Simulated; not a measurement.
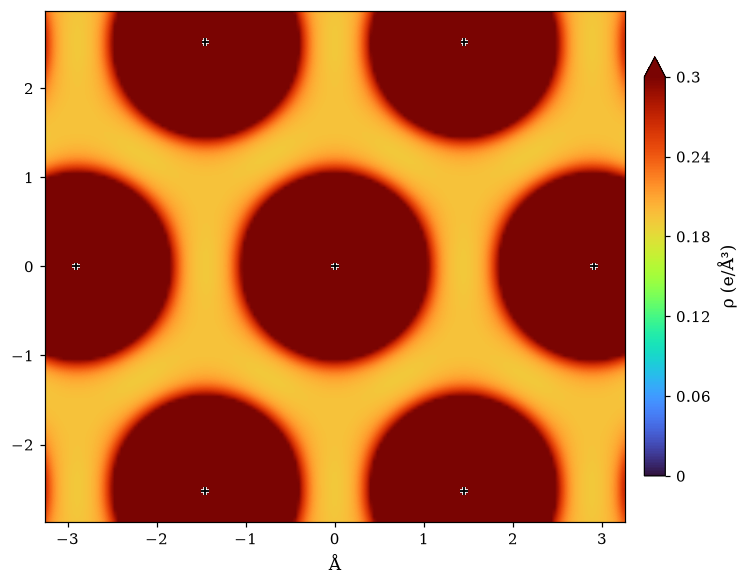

The valence electron density on a plane through atoms (crosses mark nuclei in the plane).

Computed with DFT r2SCAN, scalar-relativistic, plane waves, PAW.

Candidates:
A. TiO, a = 5.25 Å, b = 3.03 Å, c = 3.24 Å, α = 90.00°, β = 90.00°, γ = 90.00°. Space group Cm; changed on purpose from its base cell (all Ti atoms moved +0.250 Å, as atom 1 towards its neighbour atom 2 (O) at 2.384 A); not relaxed (largest force 0.4 eV/Å); computed pressure about −36 GPa in this cell; computed without spin polarisation.
B. SiGe, a = 3.91 Å, b = 3.90 Å, c = 12.90 Å, α = 89.98°, β = 90.00°, γ = 119.95°. Space group P6₃mc; a cell that goes back to a database of computed crystals (as listed there, or changed since), not necessarily the ambient phase.
C. Ti, a = 4.11 Å, b = 4.11 Å, c = 4.11 Å, α = 90.00°, β = 90.00°, γ = 89.99°. Space group Fm-3m; computed without spin polarisation.

Question: Which candidate gave the map?

Answer: Candidate C: Ti on the (111) plane of the conventional cell, which holds Ti. Ti–Ti (2.91 Å): the density is about 0.19 e/Å³ at the midpoint.

Wall times: r2SCAN single point (2 atoms), 34 s; r2SCAN cell relaxation (2 runs), 4.3 to 9.9 min each. They ran on one thread of AMD EPYC (Zen 3). Each time covers all that its run computed. The hosts were shared, and the program was a development build.
